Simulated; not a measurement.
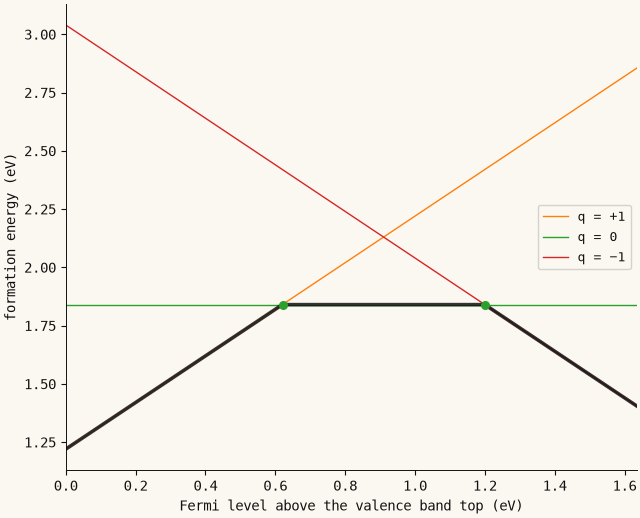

Caption: Formation energy of each charge state against the Fermi level for substitution (removed W, added Mn) in WS₂. The thick line follows the lowest charge state; the axis spans the host's computed gap.

The stable charge changes at 0.62 eV (+1/0) and 1.20 eV (0/−1) above the valence band top. Of the charges run, the lowest is +1 at the valence band top, 0 at mid-gap and −1 at the conduction band bottom, 1.64 eV higher. With the Fermi level at mid-gap the formation energy is 1.8 eV against the elements' standard states.

Method: charge states of a point defect in a periodic supercell, each relaxed, energies over the elements' standard states with the Fermi level at the host's valence band top, point-charge and potential alignment terms added, no band filling term, levels over that top; plane waves with PAW datasets; energies extrapolated to zero smearing. Level: PBE, allowed.

- host atoms in supercell: 39
- wave cutoff: 420 eV
- k mesh: 2×2×2
- occupations: Gaussian
- smearing width: 0.01 eV
- k shift: (0.5, 0.5, 0.5) (mesh steps)
- start displacement: 0.05 Å
- defect kind: substitution
- removed element: W
- added element: Mn
- defect place: (0.0007, 0.0007, 0.0007) (fraction of the host cell vector)
- host gap: 1.635 eV
- static dielectric xx yy zz: (11.59, 11.59, 3.21)

Cell as given: a = 7.698 Å, b = 7.698 Å, c = 7.698 Å, α = 23.90°, β = 23.90°, γ = 23.90°; 3 atoms.

Caveats: a crossing between the sampled k points may be missed; another magnetic order may lie lower; charged cell in a neutralising background; coarse k mesh; random start near the defect, other minima possible; small supercell; starting moments lost.

Wall-clock times with 39 atoms in the input: PBE single point, 8.5 s; PBE relaxation (3 runs), 3.7 to 4.2 min each. They ran on 4 threads of Intel Xeon 6975P-C (Granite Rapids). Launch command: `dft run input.yaml --threads 4 --pin off --max-ram 10240MiB --backend cpu --events-out ev --progress --plain --runs-dir out`. This isn't a like-for-like benchmark. The machines were shared with other jobs. The program was a development build.
